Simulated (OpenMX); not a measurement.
**MgRh: 7 runs along one coordinate**

System: MgRh (Pm-3m, 2 atoms in the cell).
Method: Kohn-Sham DFT of a periodic cell, PBE, OpenMX 2013 PBE set, no spin polarisation (OpenMX 3.8.5).

The 7 runs differ only in the geometry, by an even scaling of the cell at fixed fractional positions. The structure derives from an entry of the Crystallography Open Database.

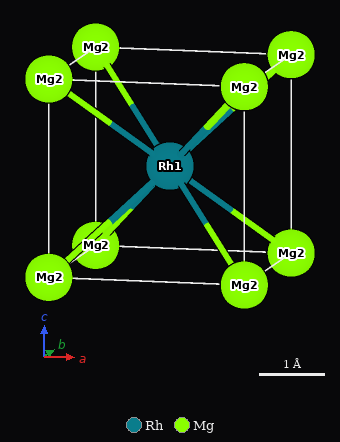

Figure 1. The structure of run 4 (ball-and-stick view of the cell of the calculation, seen slightly off an axis; atoms are numbered from 1 in the order of the input).

## Input of run 4
```
System.CurrrentDirectory             ./
System.Name                          MgRh
DATA.PATH                            ./DFT_DATA13
level.of.stdout                      1
level.of.fileout                     0
Species.Number                       2
<Definition.of.Atomic.Species
  Rh  Rh7.0-s3p2d2           Rh_PBE13
  Mg  Mg7.0-s3p2d1           Mg_PBE13
Definition.of.Atomic.Species>

Atoms.Number                         2
Atoms.SpeciesAndCoordinates.Unit     FRAC
<Atoms.SpeciesAndCoordinates
    1  Rh    0.5000000000    0.5000000000    0.5000000000   7.500  7.500
    2  Mg    0.0000000000    0.0000000000    0.0000000000   4.000  4.000
Atoms.SpeciesAndCoordinates>

Atoms.UnitVectors.Unit               Ang
<Atoms.UnitVectors
     3.0992000000    0.0000000000    0.0000000000
     0.0000000000    3.0992000000    0.0000000000
     0.0000000000    0.0000000000    3.0992000000
Atoms.UnitVectors>

scf.XcType                           GGA-PBE
scf.SpinPolarization                 off
scf.ElectronicTemperature            580.226
scf.energycutoff                     500.0
scf.maxIter                          100
scf.EigenvalueSolver                 band
scf.Kgrid                            9 9 9
scf.Mixing.Type                      rmm-diisk
scf.Init.Mixing.Weight               0.05
scf.Min.Mixing.Weight                0.001
scf.Max.Mixing.Weight                0.3
scf.Mixing.History                   25
scf.Mixing.StartPulay                8
scf.criterion                        1.0e-8
scf.stress.tensor                    on
MD.Type                              nomd
```

Command:
```bash
openmx MgRh.dat -nt 1 > MgRh.std
```

Run 3 has the same physical settings and fractional positions; its lattice vectors (Å) are:
```
   3.078399    0.000000    0.000000
   0.000000    3.078399    0.000000
   0.000000    0.000000    3.078399
```

## Results, with one run withheld

| run | volume per atom (Å³) | free energy per atom, from the lowest run given (meV) |
| --- | --- | --- |
| 1 | 13.991 | 68.37 |
| 2 | 14.289 | 42.84 |
| 3 | 14.586 | ? |
| 4 | 14.884 | 10.87 |
| 5 | 15.182 | 3.01 |
| 6 | 15.479 | 0.00 |
| 7 | 15.777 | 1.34 |

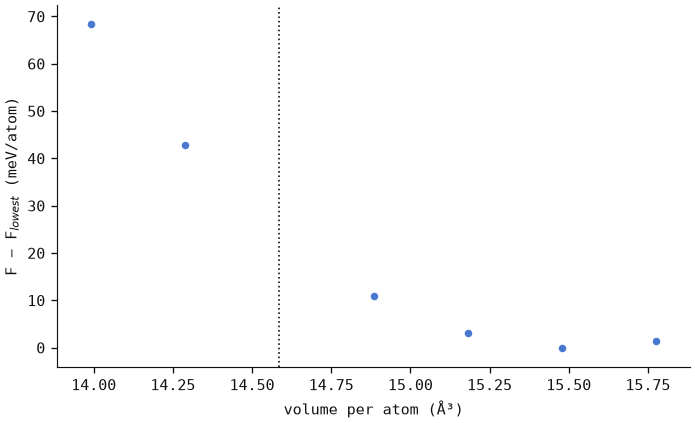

Figure 2. Free energy per atom of the runs given; the dotted line marks run 3.

Estimate the energy of run 3 from the others.

A cubic polynomial in V^(−2/3) (the Birch–Murnaghan form), fitted to the 6 runs given, misses them by at most 0.04 meV per atom. With x = V^(−2/3) − 0.16507 Å⁻², it reads F = 9.9234 + 4499.7 x + 5.0921e+05 x² + 4.1009e+05 x³ (meV per atom). At run 3 it gives 23.95 meV per atom, and the run itself gives 23.96. The fit has its minimum at 15.533 Å³ per atom, where V d²F/dV² gives 119 GPa: the bulk modulus at this level, since symmetry fixes the shape and the positions.

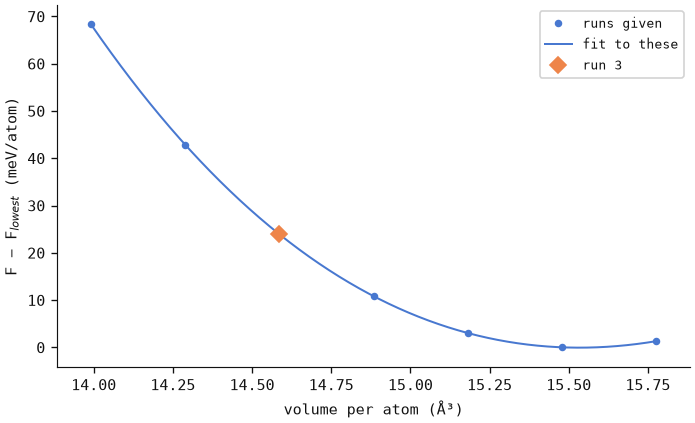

Figure 3. The fit and the withheld run.

## Some lines of the output (run 3)
```
[...]
  Cell_Volume =    196.866306402178 (Bohr^3)
        Total energy (Hartree) at MD = 1
   kloop=0
   kloop=1
   kloop=364
```

Notes: With a small basis of atomic orbitals these values can differ much from converged plane-wave results.

Run times: 7 timed runs behind this (PBE single point; inputs of 2 atoms) took 93 s to 1.9 min of wall time each (median 1.8 min), on one thread of Arm Neoverse V1. The hosts were shared with other jobs.
